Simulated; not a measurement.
Structure data:

```xyz
6
Lattice="7.2892 0.0000 0.0000 0.0000 3.6515 0.0000 -0.6735 0.0000 6.4505" Properties=species:S:1:pos:R:3 pbc="T T T"
Cr    0.0000    0.0000    0.0000
Br    4.5775    0.0000    1.4995
Br    5.6827    1.8257    4.9510
Cr    3.6446    1.8257    0.0000
Br    0.9329    1.8257    1.4995
Br    2.0381    0.0000    4.9510
```

Question: Give a crystallographic description of this input.

Answer: The solid is CrBr$_{2}$. The lattice is base-centred monoclinic and the space group C2/m (No. 12). The cell comprises 2 formula units: 2 Cr, 4 Br. Cr is coordinated by six Br in a distorted octahedral arrangement at 2.54 to 3.10 Å. Br is linked to three Cr in a trigonal pyramidal arrangement at 2.54 to 3.10 Å. The contacts within bonding distance build CrBr2 layers parallel to (001).

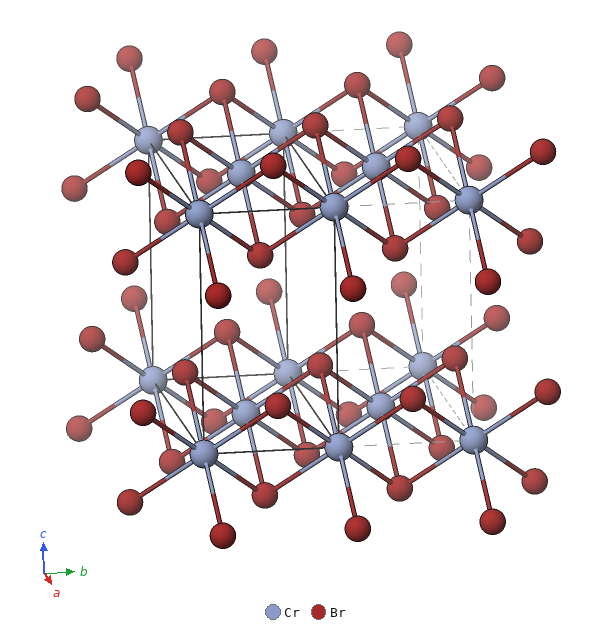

Ball-and-stick model, viewed slightly off an axis. Solid lines give the conventional unit cell, repeated here 1×2×1 times. A few atoms beyond the faces are included.

The initial geometry was a structure based on an entry of the Materials Project. What is shown is the relaxed result from the program, DFT r2SCAN, scalar-relativistic, plane waves, PAW.

The r2SCAN cell relaxation behind this (3 atoms in its input) took 2 min on 2 threads of Arm Neoverse V2, with a peak memory of 0.8 GiB. The command was `dft run input.yaml --threads 2 --pin off --max-ram 5120MiB --backend cpu --events-out ev --progress --plain --runs-dir out`. The host was shared with other jobs. The program was a development build.
